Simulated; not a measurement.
## Ni₂Ge: single-point calculation (part 1 of 2)

Ni₂Ge (P3m1, 12 atoms in the cell), computed with DFT r2SCAN, scalar-relativistic, plane waves, PAW, no spin polarisation.

The structure derives from a Materials Project entry. It belongs to a series of runs on one base structure; here: the crystal opened by +1.00 A across the cut. Figures and captions count atoms from 1; the log counts them from 0 in places.

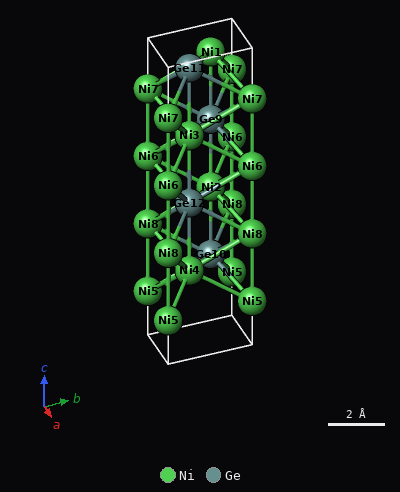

Fig. 1: The structure as given in the input (ball-and-stick view of the cell of the calculation, set on other vectors, seen slightly off an axis; atoms are numbered from 1 in the order of the input). An atom can appear more than once, as a periodic image.

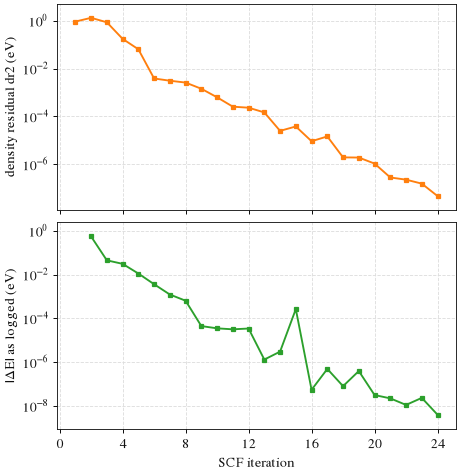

Fig. 2: Convergence of the self-consistent field: density residual dr2 and size of the energy change against the SCF iteration. The residual falls almost steadily, with no more than small rises.

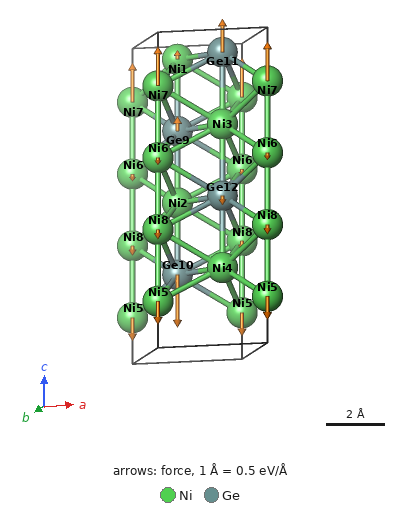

Fig. 3: Forces on the atoms as orange arrows (ball-and-stick view of the cell of the calculation, set on other vectors, seen at an oblique angle; atoms are numbered from 1 in the order of the input); the smallest are left out. The largest act on Ge10 (0.93 eV/Å); Ni7 (0.70 eV/Å); Ge11 (0.59 eV/Å); Ni5 (0.42 eV/Å). The geometry is not a stationary point of this energy.

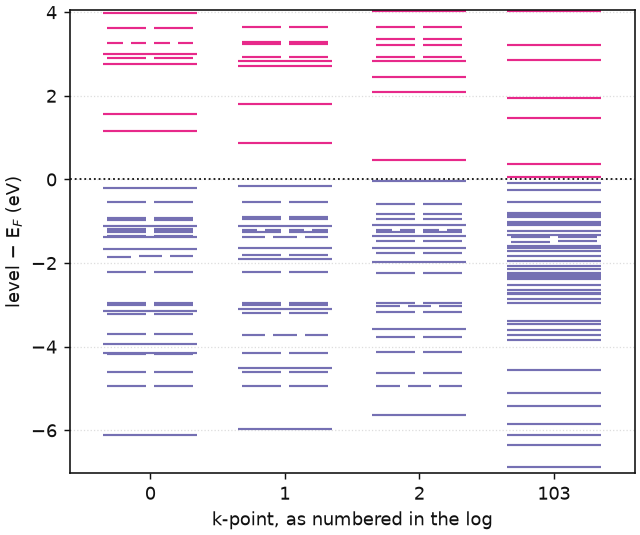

Fig. 4: Kohn–Sham levels near the Fermi level (dotted) at the few k-points that the log prints; levels within 0.02 eV of each other stand side by side. The system is metallic on the full mesh.

The input that produced these results follows, with the program's output.

**Input**
```yaml
crystal:
  lattice:
    - [-3.9781405259, 0.0, 0.0]
    - [-1.989070263, -3.4451707552, 0.0]
    - [0.0, 0.0, 11.0747511065]
  atoms:
    - { symbol: Ni, position: [0.6666666667, 0.6666666667, 0.0568565323] }
    - { symbol: Ni, position: [0.6666666667, 0.6666666667, 0.5117087908] }
    - { symbol: Ni, position: [0.3333333333, 0.3333333333, 0.2842826616] }
    - { symbol: Ni, position: [0.3333333333, 0.3333333333, 0.7391349201] }
    - { symbol: Ni, position: [1.0, 1.0, 0.8528479847] }
    - { symbol: Ni, position: [1.0, 1.0, 0.3979957262] }
    - { symbol: Ni, position: [1.0, 1.0, 0.1705695969] }
    - { symbol: Ni, position: [1.0, 1.0, 0.6254218555] }
    - { symbol: Ge, position: [0.6666666667, 0.6666666667, 0.2842826616] }
    - { symbol: Ge, position: [0.6666666667, 0.6666666667, 0.7391349201] }
    - { symbol: Ge, position: [0.3333333333, 0.3333333333, 0.0568565323] }
    - { symbol: Ge, position: [0.3333333333, 0.3333333333, 0.5117087908] }
basis:
  ecutwfc: 500
kpoints:
  mp_grid: { grid: [14, 14, 5] }
hamiltonian:
  xc: r2scan
scf:
  occupations: { method: gaussian, width: 0.15 }
output:
  forces: true
  stress: true
  eigenvalues: true
```

Run as:
```bash
dft run input.yaml --threads 2 --pin off --max-ram 5120MiB --backend cpu --events-out ev --progress --plain --runs-dir out
```

**The program's output**
```
Engine: dft, x86_64-unknown-linux-gnu
Pseudopotentials: kind: paw
Pseudopotential: Ni, paw, valence charge 18, recommended cutoff 500 eV (meta_gga), Ni.paw
Pseudopotential: Ge, paw, valence charge 14, recommended cutoff 500 eV (meta_gga), Ge.paw
Functional definition: r2SCAN
  parameter k0 = 0.174
  parameter k1 = 0.065
  parameter a1 = 4.9479
  exchange = r2scan_x(k0 = k0, k1 = k1, a1 = a1)
  correlation = r2scan_c
Crystal: 12 atoms, lattice volume = 151.784 Å³
Basis set: ecut = 500 eV, 3875 PW (Γ), exchange–correlation on 120×120×324 points (64 copies of the dense FFT grid, shifted against one another)
Bands: 120, of which v1, the nominal top of the filled ones, is band 100 counted from 1 (99 counted from 0)
Symmetry: 6 space group operations
Space group: P3m1 (ITA 156), of the structure as read, at distance tolerance 5.3e-5 Å
k-points: 104 of 980 (time reversal used)
Non-local potential: Ni, projectors of the file, l = 0: 3, l = 1: 2, l = 2: 3, l = 3: 1
Non-local potential: Ge, projectors of the file, l = 0: 2, l = 1: 2, l = 2: 3, l = 3: 1
PAW form: soft (Blöchl's): semilocal exchange-correlation on the pseudo side does not see the compensation charge
PAW frozen core: Ni, regenerated for the run's functional (the file was generated under x = pbe(κ = 0.804, μ = 0.2195149727645171), c = pbe(β = 0.06672455060314922))
PAW frozen core: Ge, regenerated for the run's functional (the file was generated under x = pbe(κ = 0.804, μ = 0.2195149727645171), c = pbe(β = 0.06672455060314922))
PAW one-centre angular grid: Ni, 590 points (default); XC on 160 Gauss nodes
PAW one-centre angular grid: Ge, 590 points (default); XC on 160 Gauss nodes
Initial density: superposition of atomic densities (neutral atoms: chi_scale 0, normalization atom), corrected by the library's trained network
Initial wavefunctions: pseudopotential atomic-orbital guess
Functional: x = r2scan, c = r2scan; τ floored in thin density (d = 2e-4 eV/Å³)
SCF iter   1: F=—  HF=-63974.700654 eV  |F-HF|=—  |Δ(HF+E_count)|=         —  Δρ=2.87e-2  dr2=9.21e-1  dr2_τ=3.58e-1  ethr=1.77e-3  ⟨swp⟩=5.4  Hψ=43402  notcnv=0  defer=426
preconditioner: auto → Kerker (q_TF=auto, 2.857 Å⁻¹)  [metal: Δε(μ)=0.001 eV  Ē_g=14.622 eV  σ=0.150 eV  W_gap=0.01  n_scr=52 (ndim 8)  ℏωp=35.1 eV  f_vac=0.000  D(μ)=6.98/eV (n_scr^D=52)]
SCF iter   2: F=—  HF=-63975.250799 eV  |F-HF|=—  |Δ(HF+E_count)|=   5.50e-1  Δρ=3.17e-2  dr2=1.32e0  dr2_τ=9.07e-3  ethr=4.60e-4  ⟨swp⟩=2.3  Hψ=23165  notcnv=0  defer=1234
SCF iter   3: F=—  HF=-63975.205979 eV  |F-HF|=—  |Δ(HF+E_count)|=   4.48e-2  Δρ=2.39e-2  dr2=8.59e-1  dr2_τ=3.40e-3  ethr=4.60e-4  ⟨swp⟩=2.0  Hψ=15766  notcnv=0  defer=1234
SCF iter   4: F=—  HF=-63975.174953 eV  |F-HF|=—  |Δ(HF+E_count)|=   3.10e-2  Δρ=1.18e-2  dr2=1.75e-1  dr2_τ=1.03e-3  ethr=4.29e-4  ⟨swp⟩=2.0  Hψ=15031  notcnv=0  defer=1206
SCF iter   5: F=—  HF=-63975.163801 eV  |F-HF|=—  |Δ(HF+E_count)|=   1.12e-2  Δρ=6.75e-3  dr2=6.42e-2  dr2_τ=3.86e-4  ethr=8.73e-5  ⟨swp⟩=2.0  Hψ=13570  notcnv=0  defer=1206
SCF iter   6: F=—  HF=-63975.160160 eV  |F-HF|=—  |Δ(HF+E_count)|=   3.64e-3  Δρ=1.90e-3  dr2=3.87e-3  dr2_τ=5.79e-5  ethr=3.21e-5  ⟨swp⟩=1.4  Hψ=11887  notcnv=0  defer=1206
SCF iter   7: F=—  HF=-63975.161394 eV  |F-HF|=—  |Δ(HF+E_count)|=   1.23e-3  Δρ=1.62e-3  dr2=3.12e-3  dr2_τ=2.38e-5  ethr=1.94e-6  ⟨swp⟩=2.0  Hψ=19066  notcnv=0  defer=1206
SCF iter   8: F=—  HF=-63975.162036 eV  |F-HF|=—  |Δ(HF+E_count)|=   6.42e-4  Δρ=1.08e-3  dr2=2.61e-3  dr2_τ=9.20e-6  ethr=1.56e-6  ⟨swp⟩=2.0  Hψ=15275  notcnv=0  defer=1206
SCF iter   9: F=—  HF=-63975.162080 eV  |F-HF|=—  |Δ(HF+E_count)|=   4.46e-5  Δρ=8.69e-4  dr2=1.44e-3  dr2_τ=6.77e-6  ethr=1.30e-6  ⟨swp⟩=1.6  Hψ=11993  notcnv=0  defer=1206
SCF iter  10: F=—  HF=-63975.162045 eV  |F-HF|=—  |Δ(HF+E_count)|=   3.52e-5  Δρ=4.70e-4  dr2=6.33e-4  dr2_τ=1.72e-6  ethr=7.22e-7  ⟨swp⟩=1.5  Hψ=11712  notcnv=0  defer=1206
SCF iter  11: F=—  HF=-63975.162014 eV  |F-HF|=—  |Δ(HF+E_count)|=   3.17e-5  Δρ=2.76e-4  dr2=2.57e-4  dr2_τ=6.33e-7  ethr=3.17e-7  ⟨swp⟩=1.0  Hψ=11277  notcnv=0  defer=1206
SCF iter  12: F=—  HF=-63975.162048 eV  |F-HF|=—  |Δ(HF+E_count)|=   3.45e-5  Δρ=3.00e-4  dr2=2.33e-4  dr2_τ=4.95e-7  ethr=1.29e-7  ⟨swp⟩=2.4  Hψ=13562  notcnv=0  defer=1206
SCF iter  13: F=—  HF=-63975.162047 eV  |F-HF|=—  |Δ(HF+E_count)|=   1.32e-6  Δρ=2.42e-4  dr2=1.48e-4  dr2_τ=3.45e-7  ethr=1.16e-7  ⟨swp⟩=1.3  Hψ=11880  notcnv=0  defer=1206
SCF iter  14: F=—  HF=-63975.162044 eV  |F-HF|=—  |Δ(HF+E_count)|=   3.04e-6  Δρ=1.15e-4  dr2=2.51e-5  dr2_τ=1.65e-7  ethr=7.38e-8  ⟨swp⟩=1.0  Hψ=11276  notcnv=0  defer=1206
SCF iter  15: F=—  HF=-63975.162309 eV  |F-HF|=—  |Δ(HF+E_count)|=   2.66e-4  Δρ=1.09e-4  dr2=3.83e-5  dr2_τ=1.57e-7  ethr=1.26e-8  ⟨swp⟩=2.0  Hψ=13793  notcnv=0  defer=1206
SCF iter  16: F=—  HF=-63975.162309 eV  |F-HF|=—  |Δ(HF+E_count)|=   5.49e-8  Δρ=6.24e-5  dr2=9.27e-6  dr2_τ=6.58e-8  ethr=1.26e-8  ⟨swp⟩=1.1  Hψ=11292  notcnv=0  defer=1206
SCF iter  17: F=—  HF=-63975.162310 eV  |F-HF|=—  |Δ(HF+E_count)|=   4.93e-7  Δρ=7.18e-5  dr2=1.47e-5  dr2_τ=4.38e-8  ethr=4.64e-9  ⟨swp⟩=2.0  Hψ=14622  notcnv=0  defer=1206
SCF iter  18: F=—  HF=-63975.162310 eV  |F-HF|=—  |Δ(HF+E_count)|=   8.06e-8  Δρ=3.08e-5  dr2=1.96e-6  dr2_τ=1.54e-8  ethr=4.64e-9  ⟨swp⟩=1.1  Hψ=11303  notcnv=0  defer=1206
SCF iter  19: F=—  HF=-63975.162310 eV  |F-HF|=—  |Δ(HF+E_count)|=   3.95e-7  Δρ=2.93e-5  dr2=1.93e-6  dr2_τ=6.92e-9  ethr=9.80e-10  ⟨swp⟩=2.0  Hψ=14991  notcnv=0  defer=1206
SCF iter  20: F=—  HF=-63975.162310 eV  |F-HF|=—  |Δ(HF+E_count)|=   3.17e-8  Δρ=1.45e-5  dr2=1.08e-6  dr2_τ=2.16e-9  ethr=9.63e-10  ⟨swp⟩=1.1  Hψ=11327  notcnv=0  defer=1206
SCF iter  21: F=—  HF=-63975.162310 eV  |F-HF|=—  |Δ(HF+E_count)|=   2.23e-8  Δρ=8.66e-6  dr2=2.84e-7  dr2_τ=1.79e-9  ethr=5.40e-10  ⟨swp⟩=1.0  Hψ=11274  notcnv=0  defer=1206
SCF iter  22: F=—  HF=-63975.162310 eV  |F-HF|=—  |Δ(HF+E_count)|=   1.12e-8  Δρ=1.27e-5  dr2=2.30e-7  dr2_τ=9.90e-10  ethr=1.42e-10  ⟨swp⟩=1.4  Hψ=13276  notcnv=0  defer=1206
SCF iter  23: F=—  HF=-63975.162310 eV  |F-HF|=—  |Δ(HF+E_count)|=   2.35e-8  Δρ=9.65e-6  dr2=1.57e-7  dr2_τ=5.37e-10  ethr=1.15e-10  ⟨swp⟩=2.0  Hψ=15311  notcnv=0  defer=1206
SCF iter  24: F=-63975.162310 eV  HF=-63975.162310 eV  |F-HF|=3.61e-8  |Δ(HF+E_count)|=   3.99e-9  Δρ=6.00e-6  dr2=4.74e-8  dr2_τ=2.89e-10  ethr=5.00e-11  ⟨swp⟩=8.9  Hψ=59826  notcnv=0
SCF 1 converged in 24 iterations: F = -63975.162310 eV  dr2 = 4.74e-8
  greatest PAW one-centre occupation: 1.002 electrons in one spin orbital (limit 2), on the Ni atom at site 4 (counted from 0), in its partial waves of l = 1
SCF converged after 24 iterations
Free energy (F): -63975.162310 eV
Harris-Foulkes:  -63975.162310 eV  (|F-HF|=3.61e-8)
Internal energy: -63975.079565 eV  (E = F + TS)
E sigma→0 (E₀):  -63975.120937 eV
Entropy (-TS):   -0.082745 eV (-6.895 meV/atom)
Fermi energy:    15.962553 eV
```

Timing: the r2SCAN single point behind this (12 atoms in its input) needed 8.8 min of wall time on 2 threads of Intel Xeon at 2.5 GHz (Skylake/Cascade Lake), with a peak memory of 2 GiB. The host was shared, so the time is rough. The program was a development build.
